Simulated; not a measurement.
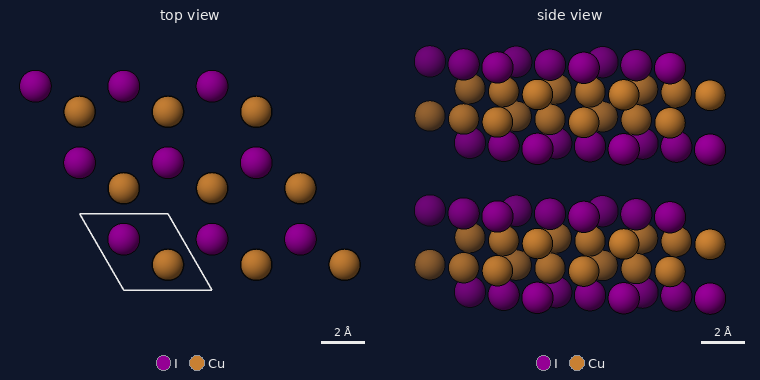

CuI(001) (P-3m1 bulk, the cell from a database of computed structures, not from a measurement, 8 atomic planes (those closer than 0.6 Å count as one), 11 Å, I-terminated), seen from above and from the side.

The calculation used an electronic-structure code, DFT PBE+D3(BJ), scalar-relativistic, plane waves, PAW. Cutoff 420 eV, 15 × 15 k-points, Gaussian smearing 0.05 eV, dipole correction. The slab is a cut without reconstruction beyond its cell, at the source's lattice constants, with its lower half held fixed and the rest relaxed. No spin polarisation (the relaxation was started with spin and lost its moment; a magnetic state may still lie lower). No Hubbard term. Spin–orbit coupling is left out; with I it can shift levels and gaps.

The STM signal is simulated in the Tersoff–Hamann approximation. Zero bias is put in the middle of the gap by convention. Bias windows are sharp sums over the levels of the k mesh.

Input

```yaml
crystal:
  lattice:
    - [4.12861793, 0.0, 0.0]
    - [-2.06430897, 3.57548801, 0.0]
    - [0.0, 0.0, 28.2881751495]
  atoms:
    - { symbol: I, position: [0.6666666671, 0.3333333337, 0.3004789088] }
    - { symbol: Cu, position: [0.3333333337, 0.6666666667, 0.3440434222] }
    - { symbol: Cu, position: [0.6666666671, 0.3333333337, 0.3916020898] }
    - { symbol: I, position: [0.3333333337, 0.6666666667, 0.4351666032] }
    - { symbol: I, position: [0.6666666671, 0.3333333337, 0.550559116] }
    - { symbol: Cu, position: [0.3333333337, 0.6666666667, 0.5937548705] }
    - { symbol: Cu, position: [0.6666666671, 0.3333333337, 0.6418392632] }
    - { symbol: I, position: [0.3333333337, 0.6666666667, 0.6853811857] }
basis:
  ecutwfc: 420.0
  fft_grid_basis: typed
kpoints:
  mp_grid: { grid: [15, 15, 1] }
hamiltonian:
  xc: pbe
  dispersion: d3bj
  pseudopotentials: { kind: paw }
scf:
  occupations: { method: gaussian, width: 0.05 }
output:
  forces: true
  eigenvalues: true
  band_densities:
    - { e_range: [-2.95, -2.15] }
    - { e_range: [-2.15, -1.55] }
    - { e_range: [-1.55, -1.2] }
    - { e_range: [-1.2, 0.0] }
    - { e_range: [0.0, 1.2] }
    - { e_range: [1.2, 1.55] }
    - { e_range: [1.55, 2.15] }
    - { e_range: [2.15, 2.75] }
  band_residual_tolerance: 1.0e-05
  write_potential: true
  elf: true
  write_density: true
  volumetric_format: npy
efield:
  axis: 3
  dipole_correction: true
  ramp_width: 0.04
checkpoint:
  read: start.run
  write: ck
  compress: false
  write_wavefunctions: false
  write_every: 100000
```

Run with:

```sh
dft run input.yaml --threads 2 --pin off --max-ram 4423MiB --backend cpu --events-out ev --progress --plain --runs-dir out
```

Cost without the relaxation before it: 2.4 min on 2 threads of Arm Neoverse N1, on a shared host, peak memory 1.1 GiB.

Describe the constant-current image at a set point of 1.7 × 10⁻⁴ e/Å³ at a sample bias of −2.15 V.

The brightest spots lie over the top I atoms; the darkest points are over the Cu atoms 1.2 Å below the top plane. The corrugation is 71 pm at a mean tip height of 2.9 Å.

Predict the constant-current image at a set point of 2.7 × 10⁻⁴ e/Å³ at +2.15 V.

The brightest spots lie over the top I atoms; the darkest points are over the Cu atoms 1.2 Å below the top plane. The corrugation is 17 pm at a mean tip height of 4.0 Å.

The computed images, with the atoms seen from above drawn over one corner (deeper ones smaller):

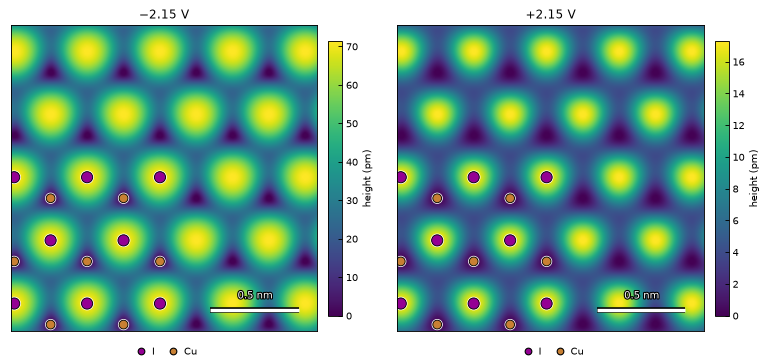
